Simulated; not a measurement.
Input

```
crystal:
  lattice:
    - [6.6095097823, 0.0, 0.0]
    - [0.0, 3.81524135, 0.0]
    - [-1.5244608011, 0.0, 10.6527631614]
  atoms:
    - { symbol: Ti, position: [0.55095885, 0.75, 0.89860779] }
    - { symbol: Ti, position: [0.44904115, 0.25, 0.10139221] }
    - { symbol: Ti, position: [0.6929379, 0.75, 0.56477352] }
    - { symbol: Ti, position: [0.3070621, 0.25, 0.43522648] }
    - { symbol: Ti, position: [0.25322731, 0.75, 0.6554101] }
    - { symbol: Ti, position: [0.74677269, 0.25, 0.3445899] }
    - { symbol: Pb, position: [0.00458994, 0.75, 0.15029122] }
    - { symbol: Pb, position: [0.99541006, 0.25, 0.84970878] }
    - { symbol: O, position: [0.47464688, 0.75, 0.07360568] }
    - { symbol: O, position: [0.52535312, 0.25, 0.92639432] }
    - { symbol: O, position: [0.74418342, 0.75, 0.38273238] }
    - { symbol: O, position: [0.25581658, 0.25, 0.61726762] }
    - { symbol: O, position: [0.35618652, 0.75, 0.47902633] }
    - { symbol: O, position: [0.64381348, 0.25, 0.52097367] }
    - { symbol: O, position: [0.83268109, 0.75, 0.94414491] }
    - { symbol: O, position: [0.16731891, 0.25, 0.05585509] }
    - { symbol: O, position: [0.95528466, 0.75, 0.62913097] }
    - { symbol: O, position: [0.04471534, 0.25, 0.37086903] }
    - { symbol: O, position: [0.5653504, 0.75, 0.71418078] }
    - { symbol: O, position: [0.4346496, 0.25, 0.28581922] }
    - { symbol: O, position: [0.24982998, 0.75, 0.82462015] }
    - { symbol: O, position: [0.75017002, 0.25, 0.17537985] }
basis:
  ecutwfc: 500
kpoints:
  mp_grid: { grid: [4, 8, 4] }
hamiltonian:
  xc: r2scan
scf:
  occupations: { method: gaussian, width: 0.02 }
output:
  forces: true
  stress: true
  eigenvalues: true
  populations: true
  write_density: true
  write_potential: true
  elf: true
  volumetric_format: npy
```

Launched as:

```sh
dft run input.yaml --threads 4 --pin off --max-ram 10240MiB --backend cpu --events-out ev --progress --plain --runs-dir out
```

Below, planes, directions and counts refer to the conventional cell (a = 6.61 Å, b = 3.82 Å, c = 10.76 Å, α = 90.00°, β = 98.14°, γ = 90.00°).

Space group P2₁/m; a cell that goes back to a database of computed crystals (as listed there, or changed since), not necessarily the ambient phase; computed without spin polarisation.

These are results of DFT r2SCAN, scalar-relativistic, plane waves, PAW, not measurements.

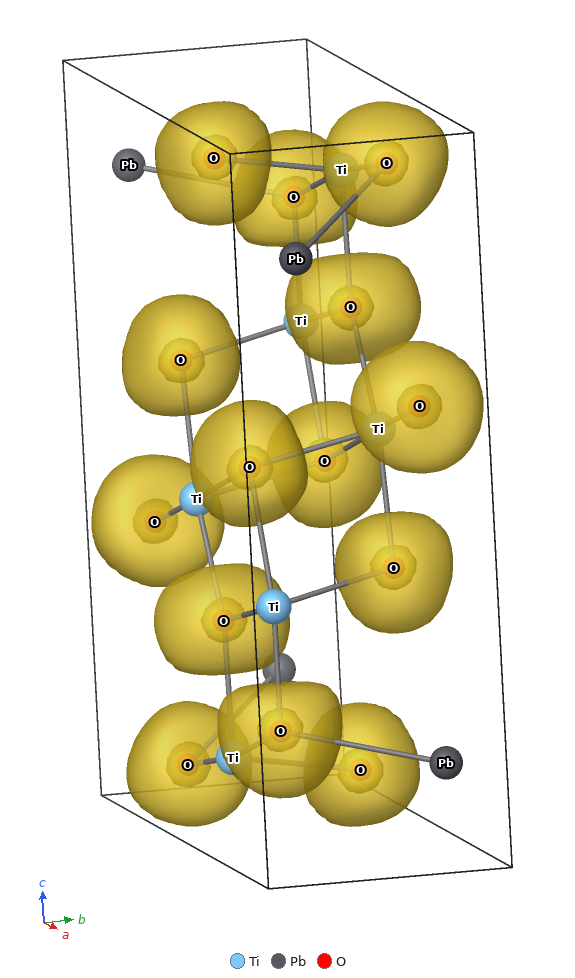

Ti₃PbO₇. Isosurface of the electron localisation function at 0.65 (yellow), seen slightly off an axis. Only the valence region is drawn (cores and ρ < 0.01 e/Å³ removed). Sticks mark near contacts.

Question: Where are the electrons localised?

Answer: At this value the surface marks out 14 regions wrapped around O (the valence shell of each), counted in one cell of 22 atoms. Any copies at cell faces, edges or corners count once.

Values along some short contacts:
Ti–O (1.77 Å): the ELF peaks at about 0.80 in the valence shell of O, 0.5 Å from its nucleus, and is about 0.25 at the midpoint (no localised pair shows between them). Pb–O (2.34 Å): the ELF peaks at about 0.80 in the valence shell of O, 0.6 Å from its nucleus, and drops to about 0.15 between the two atoms.

Question: Does the calculation make it a metal, or give it a gap?

Answer: It is gapped, with a Kohn–Sham gap of 2.3 eV on the k-point mesh, an upper bound to the gap of this method.

The r2SCAN single point behind this (22 atoms in its input) took 54 s of wall time on 4 threads of virtual AMD Turin (Zen 5), with a peak memory of 2.5 GiB. The host was shared, so the time is rough. The program was a development build.
